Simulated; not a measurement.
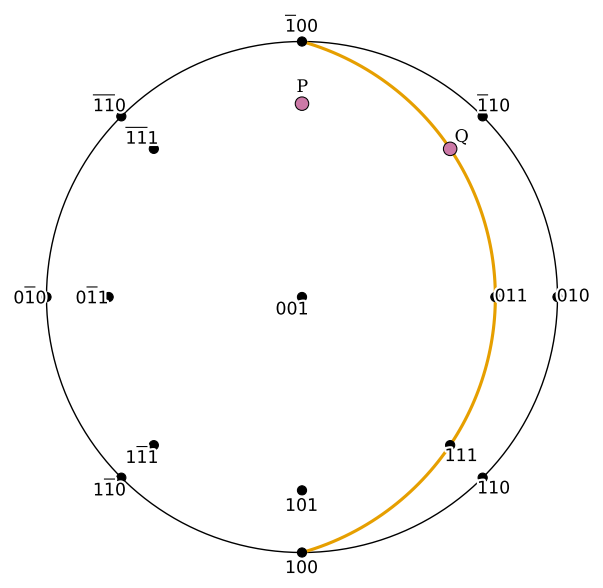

Stereographic projection of plane normals (upper hemisphere) centred on (0 0 1). Crystal: TlCu2S2, the input geometry of an electronic-structure calculation (not necessarily at equilibrium). Geometry calculated from the standardised cell; symmetry tolerance 0.002 Å.

a = 3.777 Å, b = 3.777 Å, c = 13.379 Å, α = 90.00°, β = 90.00°, γ = 90.00°.

### Index the poles marked P, Q.

P is (−1 0 1), 74.2° from the centre; Q is (−1 1 1), 78.7° from the centre.

### Which zone does the coloured great circle trace?

The zone [0 1 −1]: its poles satisfy k − l = 0.

### What is the angle between the normals of (1 0 0) and (−1 −1 0), and what are their d_hkl = 1/|g|?

135.0°; d = 3.777 Å and 2.671 Å.

Timing: the calculation behind this (5 atoms in its input) took 29 s (wall time) on 2 threads of Arm Neoverse V2, with a peak memory of 0.58 GiB. The host was shared, and the program was a development build.
